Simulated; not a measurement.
System: Ti₃C₂, space group P6_3/mmc (No. 194).

Input of the run:
```
crystal:
  lattice:
    - [3.0436673986, 0.0, 0.0]
    - [-1.5218336993, 2.6358932879, 0.0]
    - [0.0, 0.0, 14.9877853183]
  atoms:
    - { symbol: Ti, position: [0.3333333333, 0.6666666667, 0.8437107005] }
    - { symbol: Ti, position: [0.6666666667, 0.3333333333, 0.3437107005] }
    - { symbol: Ti, position: [0.6666666667, 0.3333333333, 0.1562892995] }
    - { symbol: Ti, position: [0.3333333333, 0.6666666667, 0.6562892995] }
    - { symbol: Ti, position: [0.0, 0.0, 0.0] }
    - { symbol: Ti, position: [0.0, 0.0, 0.5] }
    - { symbol: C, position: [0.6666666667, 0.3333333333, 0.914306092] }
    - { symbol: C, position: [0.3333333333, 0.6666666667, 0.414306092] }
    - { symbol: C, position: [0.6666666667, 0.3333333333, 0.585693908] }
    - { symbol: C, position: [0.3333333333, 0.6666666667, 0.085693908] }
basis:
  ecutwfc: 420
kpoints:
  mp_grid: { grid: [12, 12, 4] }
hamiltonian:
  xc: pbesol
scf:
  occupations: { method: fermi_dirac, width: 0.15 }
output:
  eigenvalues: true
phonons:
  method: dfpt
  eigenvectors: true
```

Run as:
```bash
dft run input.yaml --threads 4 --pin off --max-ram 12288MiB --backend cpu --events-out ev --progress --plain --runs-dir out
```

Calculation: harmonic phonon frequencies at the zone centre with atoms at rest in the given cell, without the long-range term of polar modes, the three translations left out, imaginary frequencies are negative; plane waves with PAW datasets, Γ-centred k mesh. Level: PBEsol, no spin polarisation.

- wave cutoff: 420 eV
- k mesh: 12×12×4
- occupations: Fermi–Dirac
- smearing width: 0.15 eV
- pressure: 0 GPa
- phonon method: linear response

What does the calculation give for the zone-centre optical phonon frequencies (the three acoustic modes are left out)?

Two modes are imaginary, the softest at 43.5i cm⁻¹, so the structure is dynamically unstable. The highest mode lies at 672.5 cm⁻¹.

```tsv
frequency (cm⁻¹)
-43.5
-43.5
129.9
149.8
149.8
163.1
163.1
236.6
275.2
280.7
280.7
284.4
284.4
385.1
395.5
571.3
575.9
641.1
641.1
644.2
644.2
646.0
646.0
647.8
647.8
664.7
672.5
```

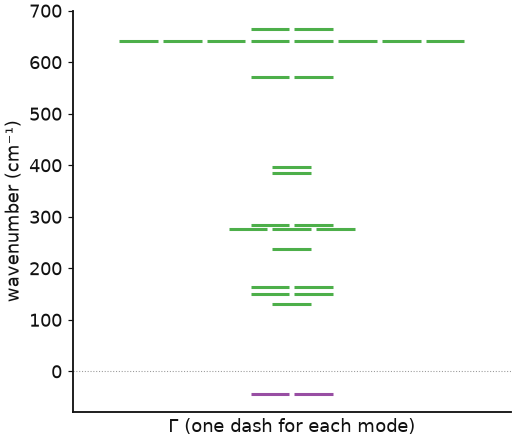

Imaginary frequencies are drawn as negative.

Keep in mind: metal sensitive to the k mesh.
